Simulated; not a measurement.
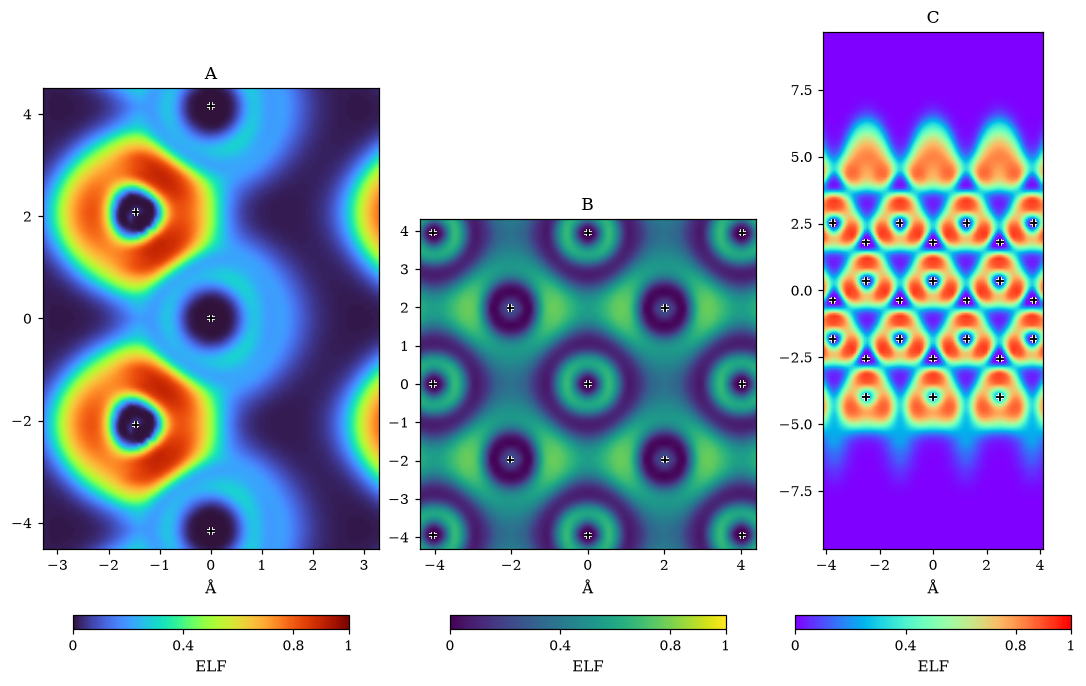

The electron localisation function of 3 systems, each on a plane through atoms (crosses mark nuclei in the plane).

Theory: DFT PBEsol, scalar-relativistic, plane waves, PAW.

System 1: BN (slab), the (010) plane of the calculation cell, a cut from vacuum to vacuum. 

```cif
data_structure
_symmetry_space_group_name_H-M 'P 1'
_symmetry_Int_Tables_number 1
_cell_length_a 2.5043
_cell_length_b 7.4525
_cell_length_c 27.0876
_cell_angle_alpha 90.000
_cell_angle_beta 90.000
_cell_angle_gamma 99.673
_cell_volume 498.37
loop_
_atom_site_label
_atom_site_type_symbol
_atom_site_fract_x
_atom_site_fract_y
_atom_site_fract_z
_atom_site_occupancy
B1 B 0.38141 0.76282 0.30422 1
N1 N 0.93044 0.86089 0.29840 1
N2 N 0.29543 0.59086 0.33031 1
B2 B 0.77580 0.55160 0.35505 1
B3 B 0.00764 0.01529 0.33167 1
N3 N 0.53812 0.07623 0.35317 1
N4 N 0.75362 0.50724 0.40704 1
B4 B 0.25249 0.50498 0.43383 1
B5 B 0.55267 0.10534 0.40596 1
N5 N 0.05403 0.10805 0.43279 1
N6 N 0.25359 0.50717 0.48716 1
B6 B 0.75240 0.50480 0.51391 1
B7 B 0.05264 0.10527 0.48609 1
N7 N 0.55145 0.10291 0.51284 1
N8 N 0.75101 0.50203 0.56721 1
B8 B 0.25237 0.50473 0.59404 1
B9 B 0.55255 0.10509 0.56617 1
N9 N 0.05142 0.10284 0.59296 1
N10 N 0.26692 0.53384 0.64683 1
B10 B 0.79740 0.59479 0.66833 1
B11 B 0.02924 0.05847 0.64495 1
N11 N 0.50961 0.01921 0.66969 1
N12 N 0.87460 0.74919 0.70160 1
B12 B 0.42363 0.84726 0.69578 1
```

System 2: TiAl, the (11̄0) plane of the conventional cell. Space group P4/mmm; computed without spin polarisation.

```
Ti Al
1.0
     2.79516    0.00000    0.00000
     0.00000    2.79516    0.00000
     0.00000    0.00000    4.03874
Ti Al
1 1
Direct
  0.00000 0.00000 0.00000
  0.50000 0.50000 0.50000
```

System 3: InP, the (011) plane of the conventional cell. Space group F-43m.

```cif
data_structure
_symmetry_space_group_name_H-M 'P 1'
_symmetry_Int_Tables_number 1
_cell_length_a 5.8782
_cell_length_b 5.8782
_cell_length_c 5.8782
_cell_angle_alpha 90.000
_cell_angle_beta 90.000
_cell_angle_gamma 90.000
_cell_volume 203.11
loop_
_atom_site_label
_atom_site_type_symbol
_atom_site_fract_x
_atom_site_fract_y
_atom_site_fract_z
_atom_site_occupancy
In1 In 0.50000 0.50000 0.00000 1
In2 In 0.00000 0.50000 0.50000 1
In3 In 0.00000 0.00000 0.00000 1
In4 In 0.50000 0.00000 0.50000 1
P1 P 0.75000 0.75000 0.25000 1
P2 P 0.25000 0.75000 0.75000 1
P3 P 0.25000 0.25000 0.25000 1
P4 P 0.75000 0.25000 0.75000 1
```

### Which map belongs to which system?

Panel A is system 3, InP: the plane holds In and P. In–P (2.55 Å): the ELF peaks at about 0.90 in the valence shell of P, 0.9 Å from its nucleus, and is about 0.55 at the midpoint. Panel B is system 2, TiAl: the plane holds Ti and Al. Ti–Al (2.83 Å): the ELF is about 0.35 at the midpoint. Panel C is system 1, BN: the plane holds N and B. B–N (1.45 Å): the ELF peaks at about 0.90 between the atoms (a polar covalent bond).

Wall-clock times: PBEsol cell relaxation (2 runs, 2 atoms), 13 to 15 s each on one thread; PBEsol relaxation (24 atoms), 18 min on 2 threads. They ran on various Arm Neoverse and Intel Xeon processors. Launch command of the longest: `dft run input.yaml --threads 2 --pin off --max-ram 5120MiB --backend cpu --events-out ev --progress --plain --runs-dir out`. The times give a sense of scale, and aren't a controlled comparison. The hosts were shared, and the program was a development build.
